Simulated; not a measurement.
```yaml
crystal:
  lattice:
    - [4.35188, 0.00000, 0.00000]
    - [-2.17594, 3.76884, 0.00000]
    - [0.00000, 0.00000, 5.20872]
  atoms:
    - { symbol: Ba, position: [0.00000, 0.00000, 0.00000] }
    - { symbol: Al, position: [0.66667, 0.33333, 0.50000] }
    - { symbol: Ge, position: [0.33333, 0.66667, 0.50000] }
```

Space group P-6m2; a structure from a database of computed crystals, not necessarily the ambient phase; computed without spin polarisation.

Theory: DFT r2SCAN, scalar-relativistic, plane waves, PAW.

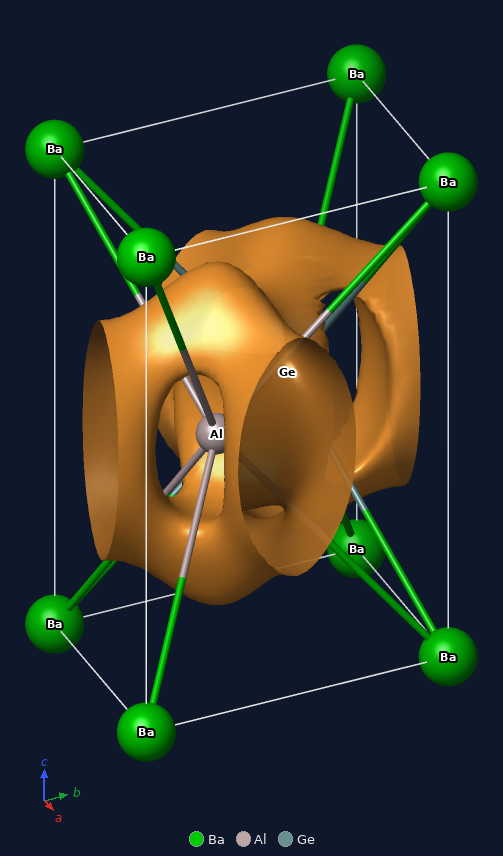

BaAlGe. Isosurface of the electron localisation function at 0.6 (orange), seen slightly off an axis. Only the valence region is drawn (cores and ρ < 0.01 e/Å³ removed). Sticks mark near contacts.

Core electrons are frozen (PAW), and the valence fields are smoothed inside the atomic spheres.

Question: What do the ELF domains correspond to?

Answer: The surface consists of sheets that run through the cell in two directions, counted in one cell of 3 atoms. Regions shared between cells count once. Along the contacts the grid gives the following. Al–Ge (2.51 Å): the ELF peaks at about 0.85 between the atoms. Ba–Al (3.62 Å): the ELF peaks at about 0.55 in the valence shell of Al, 1.1 Å from its nucleus, and drops to about 0.10 between the two atoms (no shared electron pair shows on this line).

Question: How much charge does the calculation move between the atoms?

Answer: Electrons move from Ba and Al towards Ge. Bader charges: Ba +1.16, Al +1.02 and Ge −2.19 e.

Cost: the r2SCAN single point behind this (3 atoms in its input) took 64 s (wall time) on one thread of AMD EPYC 9R45 (Zen 5). Command: `dft run input.yaml --threads 1 --pin off --max-ram 2560MiB --backend cpu --events-out ev --progress --plain --runs-dir out`. The host was shared, so the time is rough. The program was a development build.
